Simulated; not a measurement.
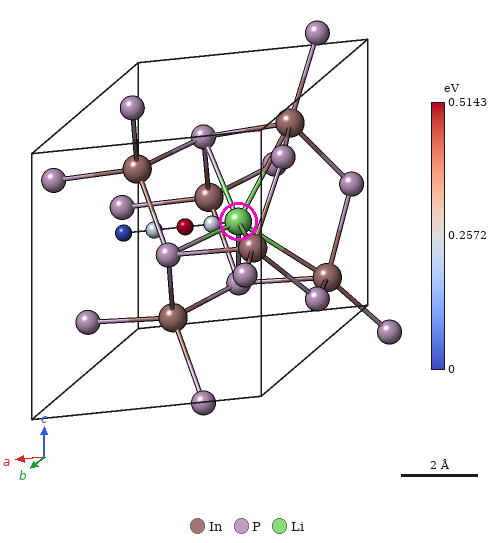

A nudged-elastic-band calculation for a defect cell of composition LiIn6P6 (cell charge +1) (13 atoms in the cell). Images are numbered from 0 (start) to 4 (end). The start is drawn whole; smaller spheres mark the moving atoms (Li) in the later images, joined by lines and coloured by the energy of the image relative to the start. The picture is a ball-and-stick view of the simulation cell (origin moved), seen from a free direction. The moving atom is ringed, with any periodic copies. Bonds to atoms that aren't drawn are left out.

Theory: DFT PBEsol, scalar-relativistic, plane waves, PAW. Settings: plane-wave cutoff 420 eV; k-point mesh 2 × 2 × 2; Gaussian smearing 0.02 eV; 3 movable images; climbing image.

What moves, how far, and at what cost in energy?

The Li atom travels furthest, 3.41 Å from end to end, along +a, on a straight line. At the highest image its nearest neighbour (P) is 2.37 Å away, against 2.59 Å at the start, and the surrounding atoms stand up to 0.13 Å off the mean of their end positions. The barrier is about 0.51 eV in both directions, with image 2 at the top; the ends have the same energy. The band converged in 4 iterations. The largest component of the band force went from 1.1 to 0.016 eV/Å. The climbing image converged on the top of the path. Its curvatures weren't checked.

Limits of the set-up: the periodic images lie only 6.8 Å apart, so the values are limited by the cell's size; the cell is charged, on a uniform background, and energies carry no finite-size correction.

A run of the PBEsol path search behind this (13 atoms in its input) took 35 s on 4 threads of Intel Xeon at 2.6 GHz (Ice Lake), with a peak memory of 1.2 GiB. Command: `dft run input.yaml --threads 4 --pin off --max-ram 8192MiB --backend cpu --events-out ev --progress --plain --runs-dir out`. The host was shared, and the program was a development build.
